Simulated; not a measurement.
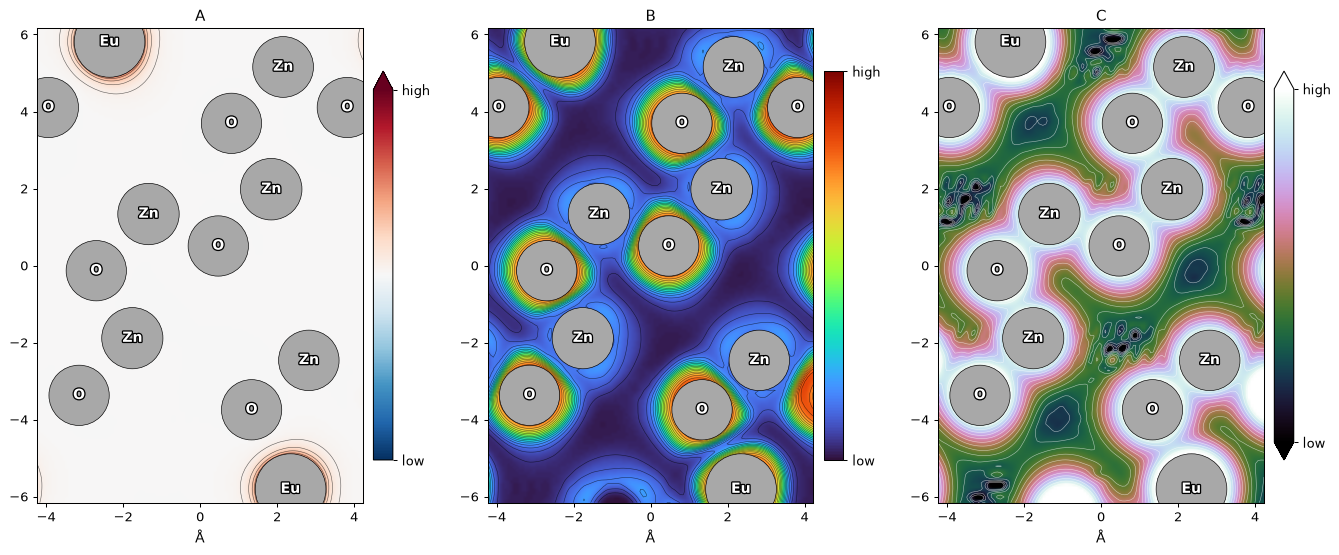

EuZn$_{17}$O$_{18}$ (cell with a defect): 3 fields on the (011̄) plane of the calculation cell, with unlabelled colour scales. Grey discs cover the atomic cores.

Hubbard U of 6 eV on Eu f only; spin-polarised.

Level of theory: DFT PBE+U, scalar-relativistic, plane waves, PAW.

### Match the panels to the quantities (electron localisation function, spin density and valence pseudo-density).

Panel A: spin density (confined to the magnetic sites and close to zero elsewhere). Panel B: electron localisation function. Panel C: valence pseudo-density. From the grid: Zn–O (1.99 Å): ρ is about 0.58 e/Å³ halfway; the ELF peaks at about 0.85 in the valence shell of O, 0.6 Å from its nucleus, and is about 0.25 at the midpoint: no localised pair shows between them. Eu–O (2.30 Å): ρ at the midpoint is about 0.5 e/Å³; the ELF is about 0.15 at the midpoint; no shared electron pair shows on this line.

The PBE+U relaxation behind this (36 atoms in its input) needed 3 min on 8 threads of Intel Xeon at 2.5 GHz (Skylake/Cascade Lake), with a peak memory of 2.1 GiB. The host was shared, and the program was a development build.
